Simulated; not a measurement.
# Fermi surface of CrB$_{2}$ (space group P6/mmm, No. 191)

Input file:

```yaml
crystal:
  lattice:
    - [2.97, 0.0, 0.0]
    - [-1.485, 2.57209545, 0.0]
    - [0.0, 0.0, 3.07]
  atoms:
    - { symbol: Cr, position: [0.0, 0.0, 0.0], spin: 3.0 }
    - { symbol: B, position: [0.33333333, 0.66666667, 0.5] }
    - { symbol: B, position: [0.66666667, 0.33333333, 0.5] }
basis:
  ecutwfc: 420
kpoints:
  mp_grid: { grid: [18, 18, 14] }
hamiltonian:
  xc: pbe
scf:
  occupations: { method: gaussian, width: 0.05 }
output:
  forces: true
  eigenvalues: true
  eigenstates:
    nscf_kmesh: { grid: [30, 30, 24] }
    top_band: c6
    de_dk: true
    localisation: true
  stress: true
  populations: true
checkpoint:
  write: ck
  compress: false
  write_wavefunctions: false
  write_every: 100000
magnetization:
  spin_polarized: true
```

Command:

```sh
dft run input.yaml --threads 1 --pin off --max-ram 3072MiB --backend cpu --events-out ev --progress --plain --runs-dir out
```

Method: DFT PBE, scalar-relativistic, plane waves, PAW; levels and slopes on a dense k mesh at the converged density. Collinear spin polarisation. k mesh for the levels: 30×30×24. Unrelaxed database geometry (residual pressure −4 GPa).

### 1. The sheets

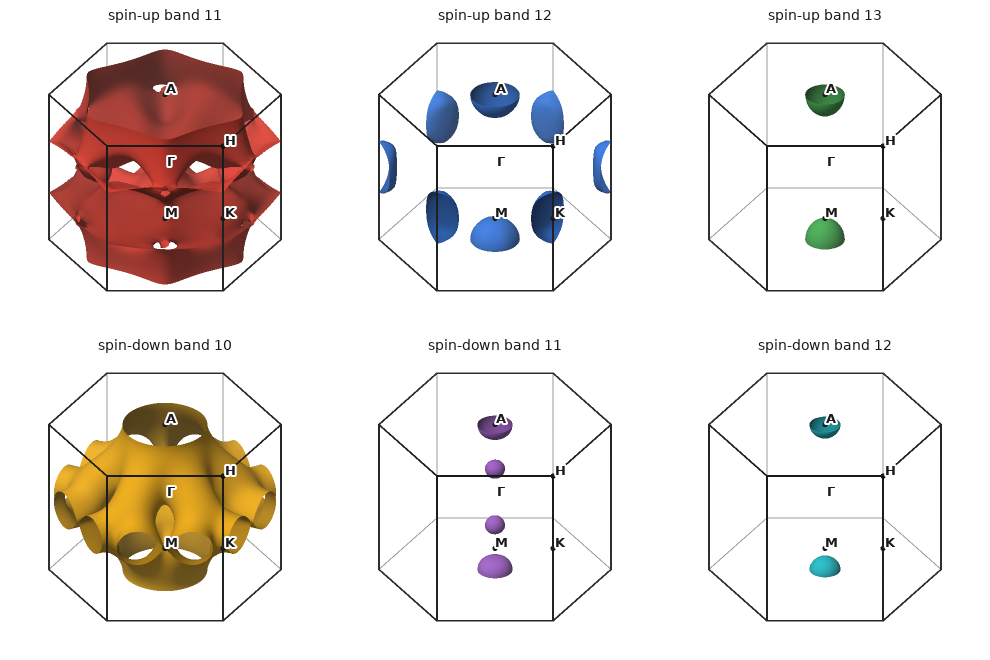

Computed Fermi surface of this crystal. Each panel holds one band. The brighter face of a sheet looks towards empty states.

Q: Describe the Fermi surface sheet by sheet.

A: Six bands cross the Fermi level; this is a three-dimensional metal. Spin-up band 10 ends within 17 meV of the level without crossing it.

Spin-up band 11: a sheet that is open in all directions, neither an electron nor a hole pocket (the band is filled at Γ, A, K and M and empty at H and L).
Spin-up band 12: one electron pocket centred at A (1.0 % of the zone) and two electron pockets centred at K (each 0.91 % of the zone).
Spin-up band 13: one electron pocket centred at A (0.64 % of the zone).
Spin-down band 10: an open network that joins neighbouring zones in all directions (the band is filled at A and empty at Γ, K, H and L).
Spin-down band 11: one electron pocket centred at A (0.32 % of the zone) and two electron pockets on the Γ–A line (each 0.06 % of the zone).
Spin-down band 12: one electron pocket centred at A (0.23 % of the zone).
A pocket cut by a face of the zone is counted once with the part on the opposite face.
The shape of the surface of spin-up band 11 changes its kind within 0.03 eV of this level, so small parts may appear, vanish, join or separate.

Q: What does the calculation give for N(E_F) and the Drude plasma frequency?

A: The density of states at the Fermi level is 2.3 states/eV per primitive cell. The intraband plasma frequencies along the cartesian axes x, y and z of the cell as given are 5.0, 5.0 and 6.0 eV.

### 2. The two spins

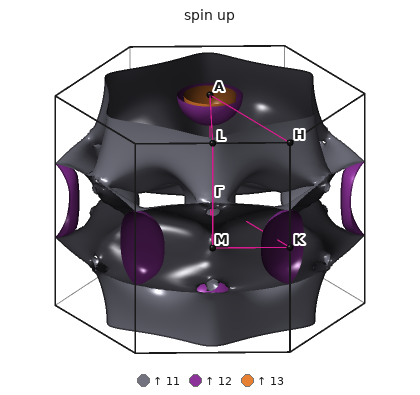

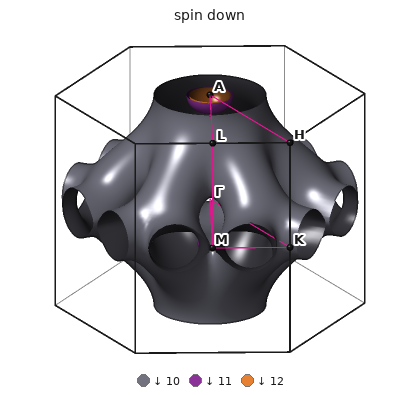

Spin-resolved Fermi surfaces of this crystal; the net moment is 1.2 μB per cell, and spin up is the majority channel.

Q: How do the two spin channels differ at the Fermi level?

A: Spin up has three and spin down three bands crossing, with 1.6 and 0.66 states/eV per cell, so (N↑ − N↓)/(N↑ + N↓) = 0.42.

### 3. Cuts and bands

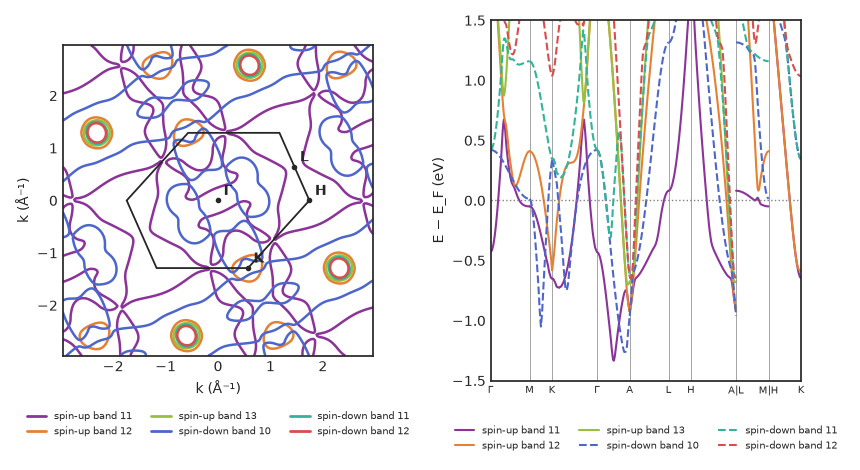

This crystal: cut through the Fermi surface in the plane through Γ, H and L, and the bands that cross the Fermi level.

Q: Give each band's level at the labelled points, in eV from the Fermi level.

A:
```json
{"band": "spin-up band 11", "Γ": "−0.43", "A": "−0.92", "K": "−0.65", "H": "above", "M": "−0.05", "L": "+0.08"}
{"band": "spin-up band 12", "Γ": "above", "A": "−0.92", "K": "−0.58", "H": "above", "M": "+0.41", "L": "above"}
{"band": "spin-up band 13", "Γ": "above", "A": "−0.67", "K": "above", "H": "above", "M": "above", "L": "above"}
{"band": "spin-down band 10", "Γ": "+0.42", "A": "−0.96", "K": "+0.34", "H": "above", "M": "+0.01", "L": "+1.32"}
{"band": "spin-down band 11", "Γ": "+0.42", "A": "−0.64", "K": "+0.34", "H": "above", "M": "+1.16", "L": "above"}
{"band": "spin-down band 12", "Γ": "above", "A": "−0.64", "K": "+1.03", "H": "above", "M": "above", "L": "above"}
```

Negative values are filled states; "above" and "below" lie outside the plotted window.

### 4. Quantum oscillations

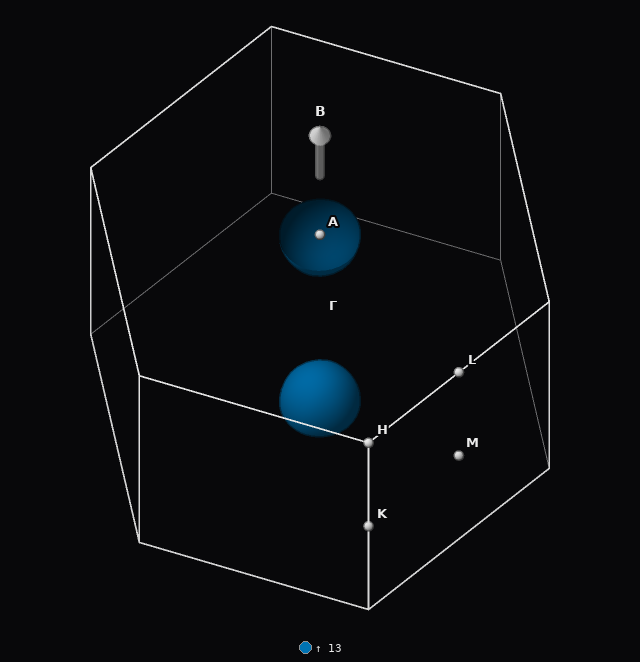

A band of this crystal with a closed pocket at the Fermi level (other bands may have more); the arrow B points along [001]. One band is drawn. The brighter face of a sheet looks towards empty states. Conventional cell: a = 2.97 Å, b = 2.97 Å, c = 3.07 Å, α = 90.00°, β = 90.00°, γ = 120.00°.

Q: Estimate the largest cross-section normal to [001], and the quantum-oscillation frequency for a field along [001], of the pocket of spin-up band 13 at A.

A: The electron pocket of spin-up band 13 at A: about 0.17 Å⁻², so F = ħA/2πe ≈ 1.8 kT; it holds 0.0064 electrons per cell.

### 5. Weight on the atoms

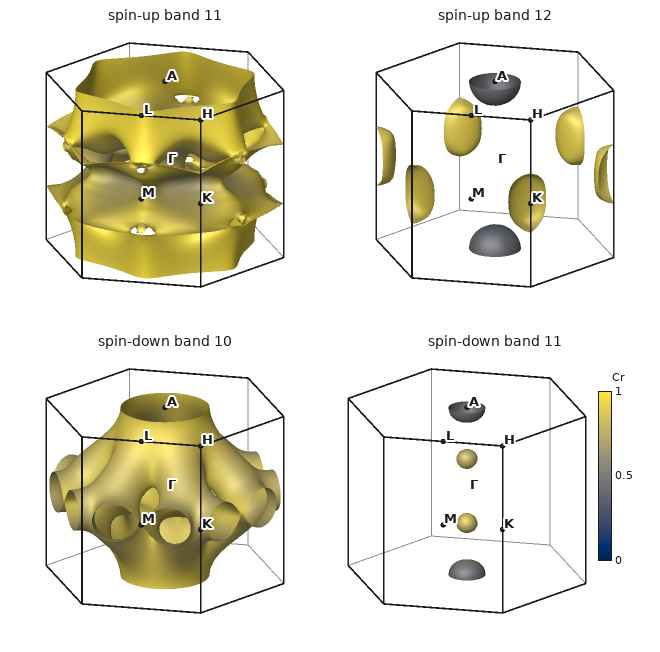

Fermi surface of this crystal (the four sheets of greatest area among six bands), coloured by the weight of the states on Cr (Voronoi cells).

Q: How much Cr character do the sheets have, and what else?

A: Spin-up band 11: Cr (89 %) and B (11 %). Spin-up band 12: Cr (78 %) and B (22 %). Spin-down band 10: Cr (85 %) and B (15 %). Spin-down band 11: Cr (64 %) and B (36 %).

### 6. Speeds

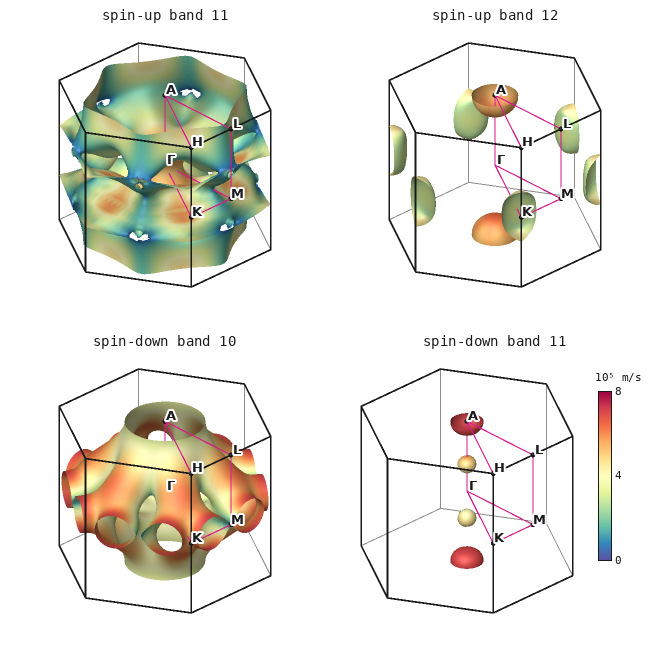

Fermi surface of this crystal (the four sheets of greatest area among six bands), coloured by the Fermi speed.

Q: Give the range and mean of the Fermi speed for each band.

A: Spin-up band 11: 1.0 to 5.6 × 10⁵ m/s over most of the sheet, 2.4 × 10⁵ m/s on average over states. Spin-up band 12: 2.6 to 6.2 × 10⁵ m/s over most of the sheet, 3.6 × 10⁵ m/s on average over states. Spin-down band 10: 2.7 to 6.5 × 10⁵ m/s over most of the sheet, 4.3 × 10⁵ m/s on average over states. Spin-down band 11: 4.2 to 7.1 × 10⁵ m/s over most of the sheet, 5.7 × 10⁵ m/s on average over states.

Q: Which of these bands adds most to the density of states at the Fermi level?

A: Spin-up band 11, with 1.5 of 2.3 states/eV per cell.

The run ends with a net moment of 1.2 μB a cell, the order reached from its starting moments, not necessarily the lowest. A band edge lies within 0.03 eV of the Fermi level, so pockets and density of states there aren't settled. Necks and pockets thinner than about two mesh steps aren't resolved, so separate pockets may in truth be joined.

The run (self-consistency and the dense mesh) took 53 s on 1 thread of Intel(R) Xeon(R) Platinum 8375C CPU @ 2.90GHz (Ice Lake), on a shared host, peak memory 0.69 GiB.
